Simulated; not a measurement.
System: YbCuSb.

Input

```
crystal:
  lattice:
    - [4.425824444, -2.8e-09, 0.0]
    - [-2.2129122196, 3.8328764026, 0.0]
    - [0.0, 0.0, 7.8848872844]
  atoms:
    - { symbol: Cu, position: [0.6666666667, 0.3333333333, 0.498952499] }
    - { symbol: Cu, position: [0.3333333333, 0.6666666667, 0.998952499] }
    - { symbol: Sb, position: [0.3333333333, 0.6666666667, 0.5001536345] }
    - { symbol: Sb, position: [0.6666666667, 0.3333333333, 0.0001536345] }
    - { symbol: Yb, position: [0.0, 0.0, 0.2498938666] }
    - { symbol: Yb, position: [0.0, 0.0, 0.7498938666] }
basis:
  ecutwfc: 500
kpoints:
  mp_grid: { grid: [9, 9, 4] }
hamiltonian:
  xc: r2scan
scf:
  occupations: { method: gaussian, width: 0.05 }
output:
  forces: true
  stress: true
  eigenvalues: true
  write_density: true
  write_potential: true
  elf: true
  volumetric_format: npy
relax:
  adjacent_minimum: "off"
  f_tol: 0.005
  max_steps: 80
  cell: { stress_tol: 0.05 }
```

Command:

```sh
dft run input.yaml --threads 8 --pin off --max-ram 14336MiB --backend cpu --events-out ev --progress --plain --runs-dir out
```

Below, planes, directions and counts refer to the standardised cell (a = 4.43 Å, b = 4.43 Å, c = 7.88 Å, α = 90.00°, β = 90.00°, γ = 120.00°).

The fields are those of the relaxed geometry.

Space group P6₃mc; a cell that goes back to a database of computed crystals (as listed there, or changed since), not necessarily the ambient phase; computed without spin polarisation; no Hubbard U on the f states and no spin–orbit coupling.

Computed with an electronic-structure code, DFT r2SCAN, scalar-relativistic, plane waves, PAW.

### What will maps of the valence pseudo-density and electron localisation function show?

Cu–Sb (2.56 Å): ρ at the midpoint is about 0.41 e/Å³; the ELF is about 0.45 at the midpoint.
Yb–Cu (3.22 Å): ρ at the midpoint is about 0.11 e/Å³; the ELF is about 0.15 at the midpoint (no shared electron pair shows on this line).
Yb–Sb (3.23 Å): the density is about 0.16 e/Å³ at the midpoint; the ELF peaks at about 0.55 in the valence shell of Sb, 1.3 Å from its nucleus, and drops to about 0.10 between the two atoms; no localised pair shows between them.

### Metal or insulator at this level of theory?

It is metallic or semimetallic at this level of theory: no gap opens.

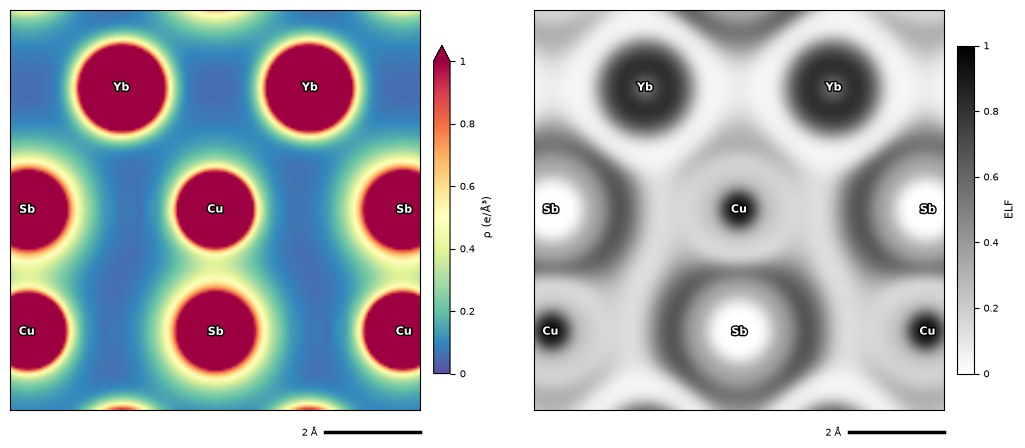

Computed valence pseudo-density and electron localisation function on the (110) plane of the standardised cell, in this order. 

In a PAW calculation such maps are meaningful between the atoms, not at the nuclei.

Time and hardware: the r2SCAN cell relaxation behind this (6 atoms in its input) needed 31 s of wall time on 8 threads of Arm Neoverse V1, with a peak memory of 1.2 GiB. The host was shared with other jobs. The program was a development build.
